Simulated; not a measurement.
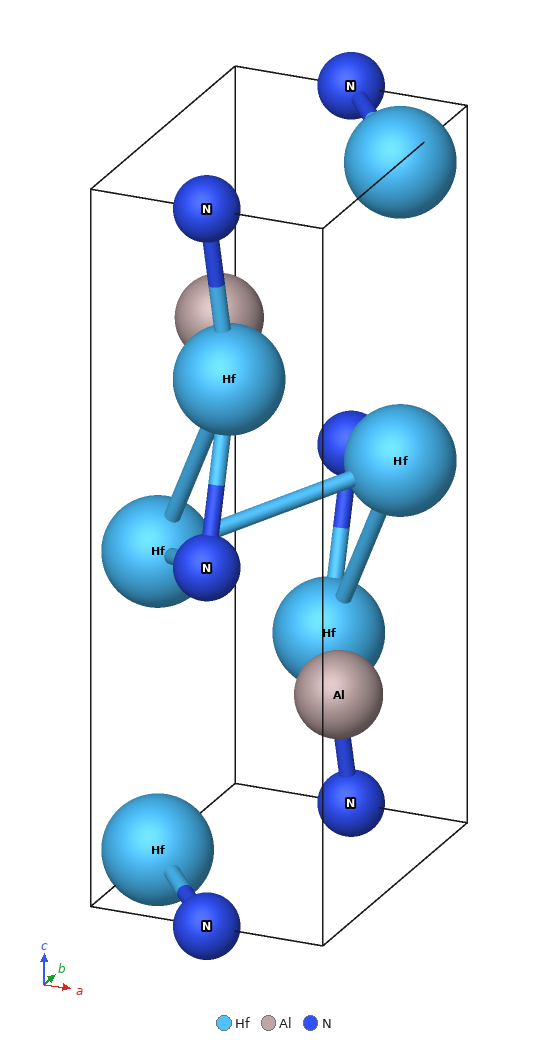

The crystal in a ball-and-stick representation, seen slightly off an axis. The lines enclose the cell (the run's own, in a reduced setting); boundary atoms appear with their images.

```
CELL_PARAMETERS angstrom
-3.32157 0.00000 0.00000
1.66078 -5.70131 0.00000
0.00000 0.00000 8.89658
ATOMIC_POSITIONS crystal
Hf 0.12848 0.25697 0.45792
Hf 0.87152 0.74303 0.54208
Hf 0.12848 0.25697 0.04208
Hf 0.87152 0.74303 0.95792
Hf 0.45709 0.91419 0.25000
Hf 0.54291 0.08581 0.75000
Al 0.75309 0.50619 0.25000
Al 0.24691 0.49381 0.75000
N 0.50000 0.00000 0.50000
N 0.50000 0.00000 0.00000
```

The calculation used DFT PBE, scalar-relativistic, plane waves, PAW, with E_cut = 420 eV, k-points about 0.18 Å⁻¹ apart, Gaussian smearing of 0.1 eV, no spin polarisation.

How charged are the atoms, by the Bader scheme?

Hf +0.95 to +1.08 e; Al -1.19 e; N -1.93 e.

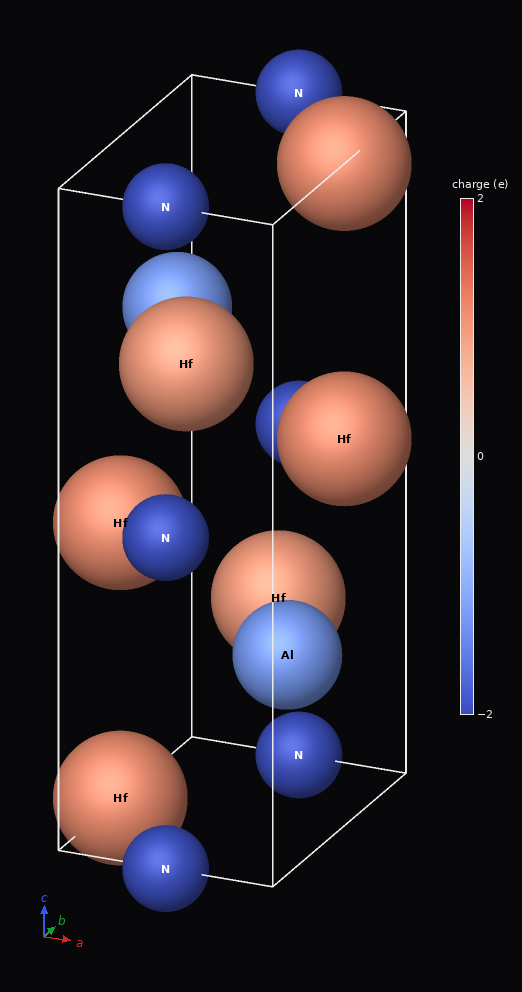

The atoms coloured by those charges.

Starting structure: a structure listed in the Materials Project. Earlier steps of the study, as a rule a relaxation of our own, may have changed the cell and positions, so they can lie some per cent off the listed ones. It was run through an electronic-structure code as a DFT input.

Timing: the PBE single point behind this (10 atoms in its input) took 10 min of wall time on one thread of Arm Neoverse V2, with a peak memory of 2.3 GiB. The command was `dft run input.yaml --threads 1 --pin off --max-ram 2560MiB --backend cpu --events-out ev --progress --plain --runs-dir out`. The host was shared with other jobs. The program was a development build.
